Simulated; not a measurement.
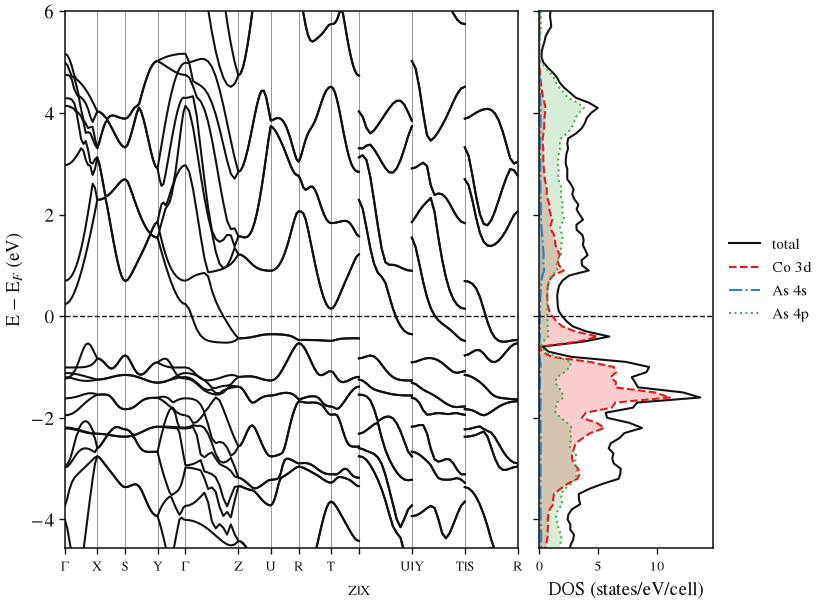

Band structure and density of states. Energies are counted from the Fermi level. The partial curves are projected on Löwdin-orthogonalised atomic shells.

System: CoAs2, space group Pnnm, 6 atoms in the cell.

```xyz
6
Lattice="5.1134 0.0000 0.0000 0.0000 5.8997 0.0000 0.0000 0.0000 3.1177" Properties=species:S:1:pos:R:3 pbc="T T T"
Co    2.5567    2.9498    1.5588
Co    0.0000    0.0000    0.0000
As    3.5188    0.8028    1.5588
As    1.5947    5.0968    1.5588
As    0.9620    2.1470    0.0000
As    4.1514    3.7527    0.0000
```

Level of theory: DFT PBEsol, scalar-relativistic, plane waves, PAW, no spin polarisation, 8×6×12 k mesh, Gaussian smearing of 0.1 eV.

Is there a gap at the Fermi level?

Answer. A metal: 2 bands cross the Fermi level along this path.

On which lines of the path do bands cross the Fermi level?

Answer. Bands cross the Fermi level on Γ–Z, X–U, Y–T and S–R, and not on Γ–X, X–S, S–Y, Y–Γ, Z–U, U–R, R–T and T–Z.

The run has no spin polarisation, so a magnetic state may lie lower. The cell is at −6 GPa in this functional.

Time and hardware: the PBEsol single point behind this (6 atoms in its input) took 3.6 min of wall time on one thread of Arm Neoverse V1. Command: `dft run input.yaml --threads 1 --pin off --max-ram 2560MiB --backend cpu --events-out ev --progress --plain --runs-dir out`. The host was shared, so the time is rough. The program was a development build.
